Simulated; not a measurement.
# Energy of Al along a shift of atoms along one path

System: Al (P2₁, 4 atoms in the cell).
Method: DFT PBE+D3(BJ), scalar-relativistic, plane waves, PAW, PAW set soft_1, no spin polarisation.

The 5 runs differ only in the geometry, by a shift of atoms along one path in a fixed cell. The shift s is measured from run 3: Al1 moves along the Cartesian direction (1.00, 0.00, 0.00), and Al3 with it in fixed proportion. The structure derives from a Materials Project entry.

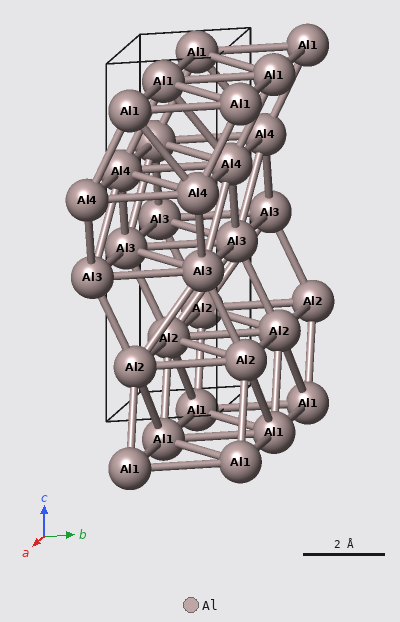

Figure 1. The structure of run 3 (ball-and-stick view of the cell of the calculation, repeated 3 × 2 × 1, seen slightly off an axis; atoms are numbered from 1 in the order of the input). An atom can appear more than once, as a periodic image.

**Input of run 3**
```yaml
crystal:
  lattice:
    - [2.8144222649, 0.0, 0.0]
    - [-1.4072111325, 2.4373611784, 0.0]
    - [0.0, 0.0, 9.2410470711]
  atoms:
    - { symbol: Al, position: [-0.2323573195, -0.2490398245, 0.0] }
    - { symbol: Al, position: [0.3333333333, 0.6666666667, 0.25] }
    - { symbol: Al, position: [0.2323573195, 0.2490398245, 0.5] }
    - { symbol: Al, position: [0.6666666667, 0.3333333333, 0.75] }
basis:
  ecutwfc: 420
kpoints:
  mp_grid: { grid: [18, 18, 4] }
hamiltonian:
  xc: pbe
  pseudopotentials: { kind: paw, paw: { folder: soft_1 } }
  dispersion: d3bj
scf:
  occupations: { method: gaussian, width: 0.15 }
output:
  forces: true
  stress: true
  eigenvalues: true
```

Command:
```bash
dft run input.yaml --threads 2 --pin off --max-ram 4096MiB --backend cpu --events-out ev --progress --plain --runs-dir out
```

Run 4 differs from it as follows:
```diff
-    - { symbol: Al, position: [-0.2323573195, -0.2490398245, 0.0] }
+    - { symbol: Al, position: [-0.1784563815, -0.2490398245, 0.0] }
-    - { symbol: Al, position: [0.2323573195, 0.2490398245, 0.5] }
+    - { symbol: Al, position: [0.1784563815, 0.2490398245, 0.5] }
```

**Results, with one run withheld**

| run | shift s of Al1 (Å) | free energy per atom, from the lowest run given (meV) | pressure (GPa) | force along the path (eV/Å) |
| --- | --- | --- | --- | --- |
| 1 | −0.3035 | 73.26 | 5.28 | 0.857 |
| 2 | −0.1517 | 43.19 | 4.36 | 0.715 |
| 3 | 0.0000 | 19.81 | 3.63 | 0.509 |
| 4 | 0.1517 | ? | ? | ? |
| 5 | 0.3035 | 0.00 | 2.98 | 0.000 |

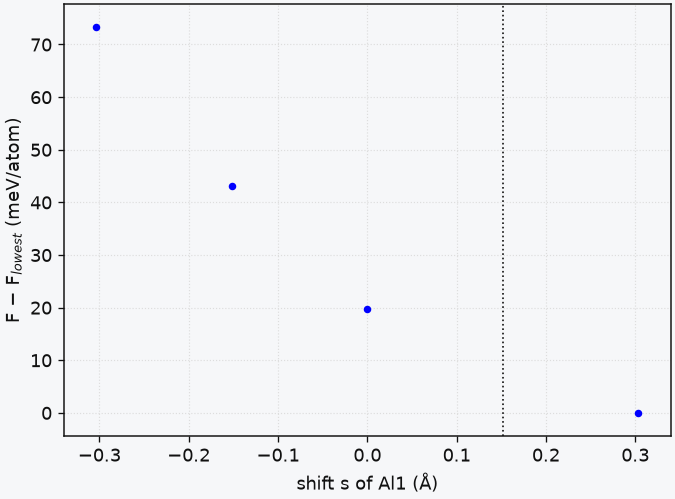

Figure 2. Free energy per atom of the runs given; the dotted line marks run 4.

Fit the runs given and predict run 4.

A quadratic polynomial in the coordinate, fitted to the 4 runs given, misses them by at most 0.50 meV per atom. With x = s + 0.0379, it reads F = 25.037 − 134.69 x + 179.17 x² (meV per atom). At run 4 it gives 5.94 meV per atom, and the run itself gives 5.05. The slope of the fit gives a force −dF/ds of 0.267 eV/Å along the path (summed over the atoms that move), and the printed forces give 0.264 eV/Å. The fit has no minimum inside this range. The fit misses that run by 0.89 meV per atom.

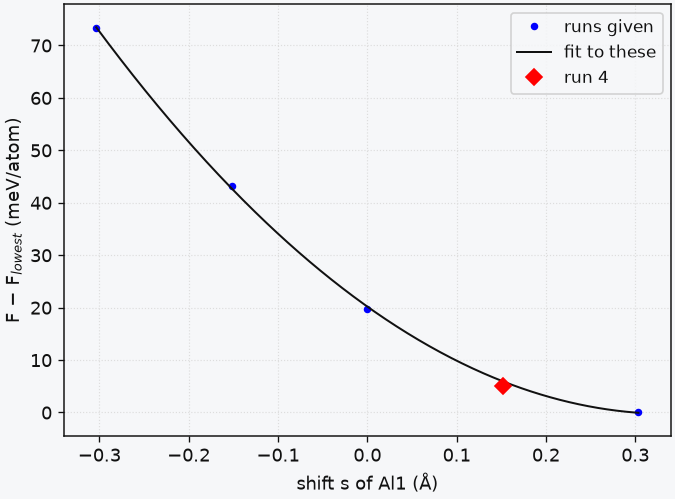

Figure 3. The fit and the withheld run.

**Output, shortened to warnings, some set-up lines, iterations and results (run 4)**
```
Basis set: ecut = 420 eV, 1243 PW (Γ), exchange–correlation on 40×40×128 points (8 copies of the dense FFT grid, shifted against one another)
Symmetry: 2 space group operations
k-points: 492 of 1296 (time reversal used)
Initial density: superposition of atomic densities (chi_scale 0.1, normalization cell)
[...]
SCF iter   1: F=—  HF=-2151.154443 eV  |F-HF|=—  |Δ(HF+E_count)|=         —  Δρ=2.38e-2  dr2=3.58e-1  ethr=3.10e-3  ⟨swp⟩=6.7  Hψ=86996  notcnv=0  defer=17
SCF iter   2: F=—  HF=-2151.089002 eV  |F-HF|=—  |Δ(HF+E_count)|=   6.54e-2  Δρ=1.57e-2  dr2=1.56e-1  ethr=2.98e-3  ⟨swp⟩=1.0  Hψ=10835  notcnv=0  defer=44
SCF iter   3: F=—  HF=-2151.009107 eV  |F-HF|=—  |Δ(HF+E_count)|=   7.99e-2  Δρ=3.76e-4  dr2=2.18e-4  ethr=1.30e-3  ⟨swp⟩=1.0  Hψ=5888  notcnv=0  defer=271
SCF iter   4: F=—  HF=-2151.008891 eV  |F-HF|=—  |Δ(HF+E_count)|=   2.16e-4  Δρ=4.01e-4  dr2=4.65e-4  ethr=1.81e-6  ⟨swp⟩=2.2  Hψ=8703  notcnv=0  defer=271
SCF iter   5: F=—  HF=-2151.008756 eV  |F-HF|=—  |Δ(HF+E_count)|=   1.35e-4  Δρ=7.11e-5  dr2=4.55e-6  ethr=1.81e-6  ⟨swp⟩=2.0  Hψ=7942  notcnv=0  defer=271
SCF iter   6: F=—  HF=-2151.008795 eV  |F-HF|=—  |Δ(HF+E_count)|=   3.97e-5  Δρ=1.04e-5  dr2=6.08e-8  ethr=8.33e-10  ⟨swp⟩=7.1  Hψ=36756  notcnv=0
SCF iter   7: F=-2151.008795 eV  HF=-2151.008795 eV  |F-HF|=2.94e-9  |Δ(HF+E_count)|=   3.58e-8  Δρ=1.29e-6  dr2=3.40e-9  ethr=5.06e-10  ⟨swp⟩=2.0  Hψ=20608  notcnv=0
SCF 1 converged in 7 iterations: F = -2151.008795 eV  dr2 = 3.40e-9
SCF converged after 7 iterations
Free energy (F): -2151.008795 eV
Harris-Foulkes:  -2151.008795 eV  (|F-HF|=2.94e-9)
Internal energy: -2150.992676 eV  (E = F + TS)
E sigma→0 (E₀):  -2151.000736 eV
Entropy (-TS):   -0.016119 eV (-4.030 meV/atom)
Fermi energy:    8.310317 eV
--- Per-component energies (eV) ---
  E_band       = 45.692886
  E_kinetic    = 92.895411
  E_local      = 43.132624  (includes V_loc(G=0)·N_el)
  E_nonlocal   = 41.273512
  E_hartree    = 0.556920
  E_xc         = -152.002328
  E_vxc        = -118.267094  (∫ρ·V_xc dr)
  E_paw        = -1878.175379  (= ΣΔE_a)
  E_vpaw       = -14.455379  (= ΣTr[D̂ρ^β])
  E_aug_tail   = -0.000010  (compensation charges beyond the density's cutoff)
  E_ewald      = -297.269597
  E_disp       = -1.403829  (pairwise vdW)
  E_smearing   = -0.016119  (= −TS)
  E_closure    = 0.000000  (closes the sum)
  Σ components = -2151.008795   (vs F -2151.008795, Δ=0.00e0)
--- Forces (eV/Å), atoms counted from 1 ---
  atom   1  Al     0.13216541     0.51723217     0.29011202
  atom   2  Al    -0.23563905     0.39346487    -0.29011129
  atom   3  Al    -0.13216541    -0.51723217     0.29011202
  atom   4  Al     0.23563905    -0.39346487    -0.29011129
  max |Σ_I F_I| component: 1.45e-6 eV/Å
--- Stress (GPa, compression-positive) ---
        0.592683      -0.213349       0.000000
       -0.213349       0.508367       0.000000
        0.000000       0.000000       8.335538
  P = ⅓ Tr σ = 3.1455 GPa (31.455 kbar)
```

Cost: 5 timed runs behind this (PBE+D3(BJ) single point; inputs of 4 atoms) took 26 to 47 s of wall time each (median 44 s), on 2 threads of Arm Neoverse N1. The hosts were shared, so the times are rough. The program was a development build.
